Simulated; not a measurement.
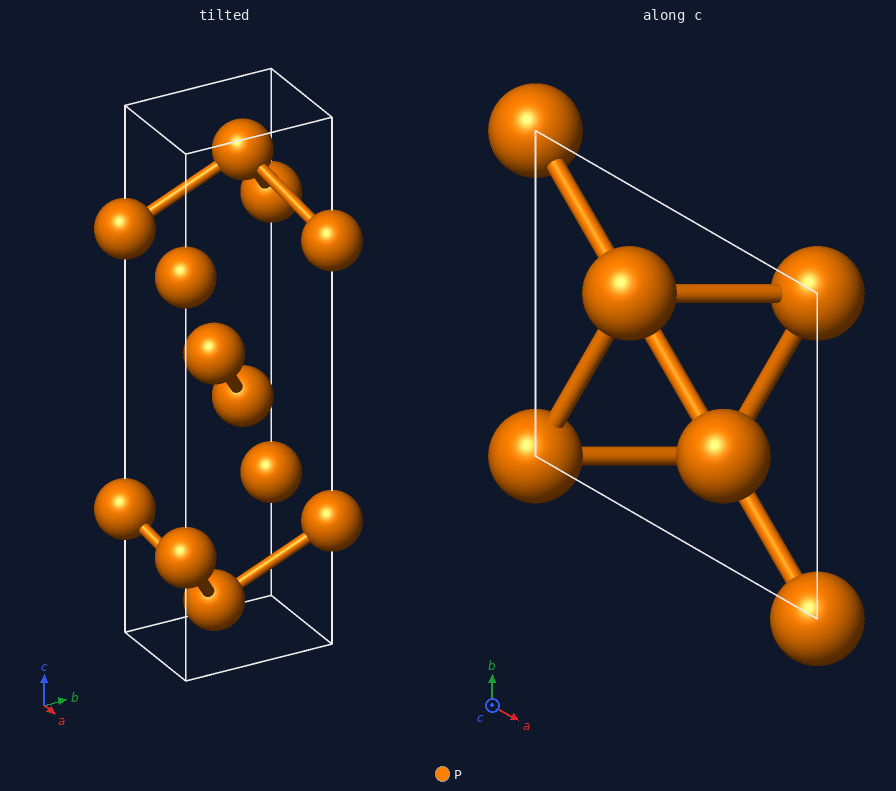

Crystal structure, ball-and-stick style, seen slightly off an axis and along the c axis. The conventional unit cell is outlined; an atom on or near a face, edge or corner is repeated at each equivalent position. Cell: a = 3.43 Å, b = 3.43 Å, c = 8.73 Å, α = 90.00°, β = 90.00°, γ = 120.00°.

The structure comes from a structure listed in the Materials Project. Earlier steps of the study may have refined or changed the cell and positions. A calculation with the program used it as input.

> Caption:

The element is phosphorus. The space group is R-3m (No. 166); the lattice is rhombohedral (trigonal R). Its structure type: α-arsenic (A7) type. The cell holds six atoms. P is linked to three P in a trigonal pyramidal arrangement at about 2.3 Å. The contacts within bonding distance build P layers parallel to (001).

Calculation details: unnamed code, DFT r2SCAN, scalar-relativistic, plane waves, PAW; plane waves up to 500 eV, k-points about 0.15 Å⁻¹ apart, Gaussian smearing of 0.1 eV, no spin polarisation.

> Is the electronic structure metallic or gapped?

No gap: in this calculation bands cross the Fermi level.

> Do the forces and the stress vanish for this geometry?

No. The largest force is 0.19 eV/Å, on P. The pressure is 4.0 GPa, so the cell would expand.

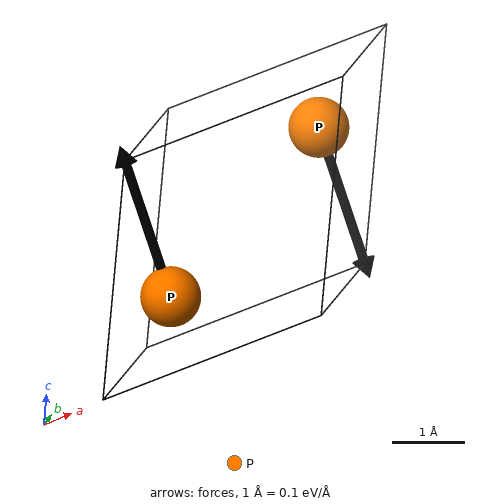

The forces as arrows. The run's cell of 2 atoms is drawn in a reduced setting, so axes and origin can differ from the first picture.

Run time: the r2SCAN single point behind this (2 atoms in its input) took 58 s on one thread of Intel Xeon Platinum 8488C (Sapphire Rapids). Command: `dft run input.yaml --threads 1 --pin off --max-ram 2560MiB --backend cpu --events-out ev --progress --plain --runs-dir out`. The host was shared with other jobs. The program was a development build.
